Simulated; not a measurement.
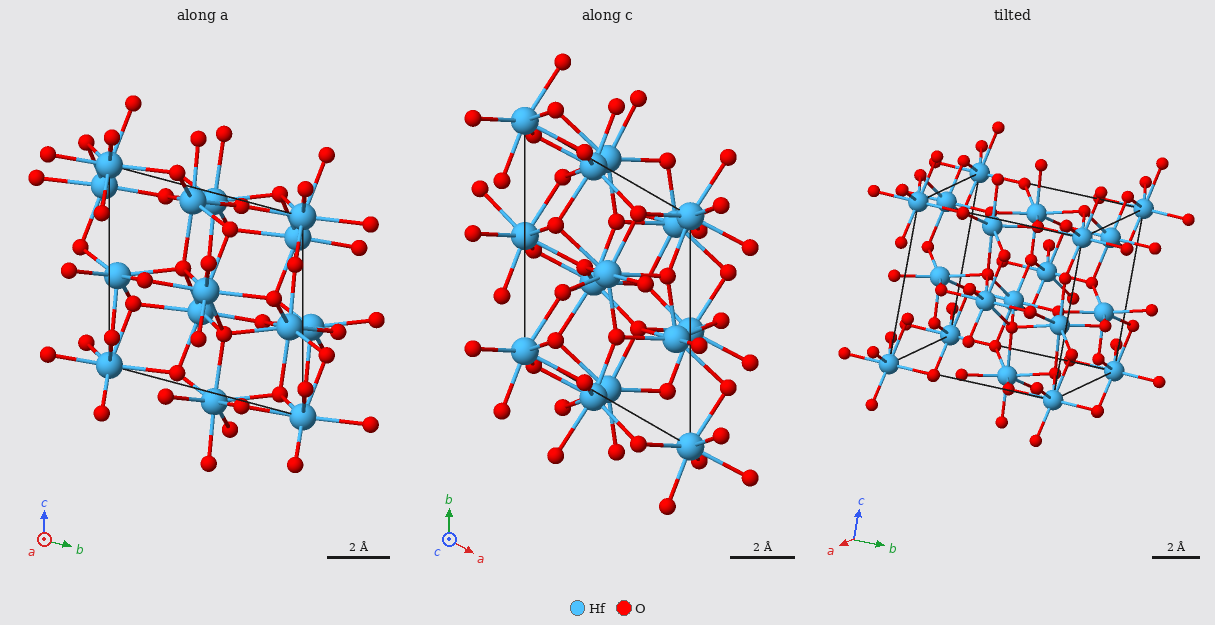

This ball-and-stick model is shown along the a axis, along the c axis and slightly off an axis. The frame is the cell (the run's own, in a reduced setting); atoms at its boundary are shown with their periodic copies. A few atoms beyond the faces are included.

Explain the picture.

It has the composition Hf$_{8}$O$_{15}$. No point symmetry survives, so the space group is P1. Cell content 8 Hf, 15 O; Z = 1. The bonds build a three-dimensional framework.

Provenance: a structure listed in the Materials Project, repeated into a supercell with a point defect put in. Earlier steps of the study may have refined or changed the cell and positions. The program was used for an electronic-structure calculation on it.

At this level of theory the cell isn't at rest (compressed, at 10 GPa and force components up to 1.5 eV/Å), so its distances can differ from those at equilibrium, the more so the softer the solid.

The run behind this (23 atoms in its input) needed 3.8 min of wall time on 4 threads of Arm Neoverse N1, with a peak memory of 1.9 GiB. The host was shared, and the program was a development build.
